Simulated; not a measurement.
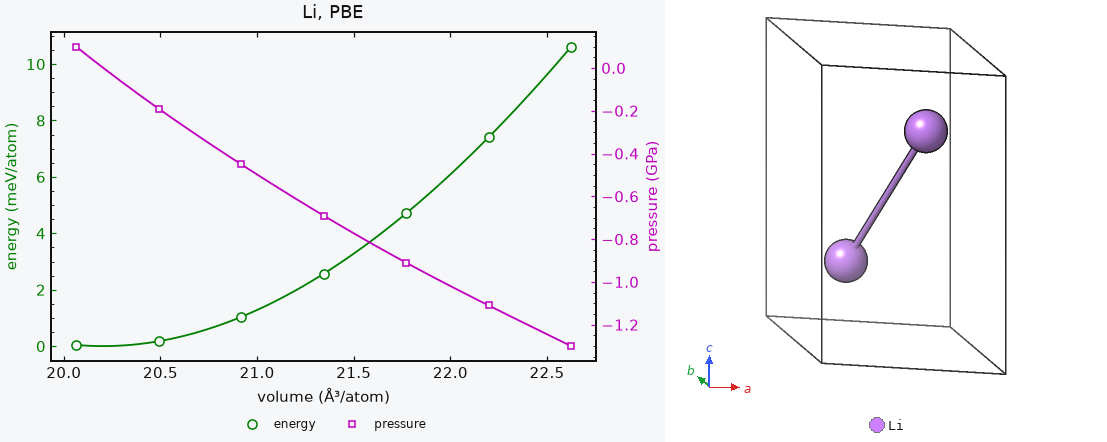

Plotted: energy and pressure against volume for Li, space group P6_3/mmc (No. 194). The conventional cell is drawn beside the plot.

Cell as given: a = 3.111 Å, b = 3.111 Å, c = 5.093 Å, α = 90.00°, β = 90.00°, γ = 120.00°; 2 atoms.

Method: plane-wave DFT, no spin polarisation; energies at scaled volumes of the given cell, shape and fractions fixed, counted from the fit's minimum, third-order Birch-Murnaghan fit. Level: PBE.

k mesh 10×10×5; occupations Fermi–Dirac; smearing width 0.05 eV; potentials built-in PAW; wave cutoff 420 eV; density cutoff 1680 eV.

Q: What equilibrium volume and bulk modulus follow from the curve?

A: A third-order Birch–Murnaghan fit gives V0 = 20.20 Å³/atom, B0 = 13.8 GPa and B′ = 3.3.

Q: What does the pressure do across the range?

A: It falls from 0.10 GPa at volume 20.06 Å³/atom to −1.30 GPa at 22.62 Å³/atom.

Limits of the calculation: the atomic fractions, and in a volume scan the shape, are frozen while scaling, which makes layered, chain and framework solids too stiff.

The PBE equation of state behind this (2 atoms in its input) took 3.2 s of wall time on 2 threads of AMD EPYC 9R14 (Zen 4). The host was shared, so the time is rough. The program was a development build.
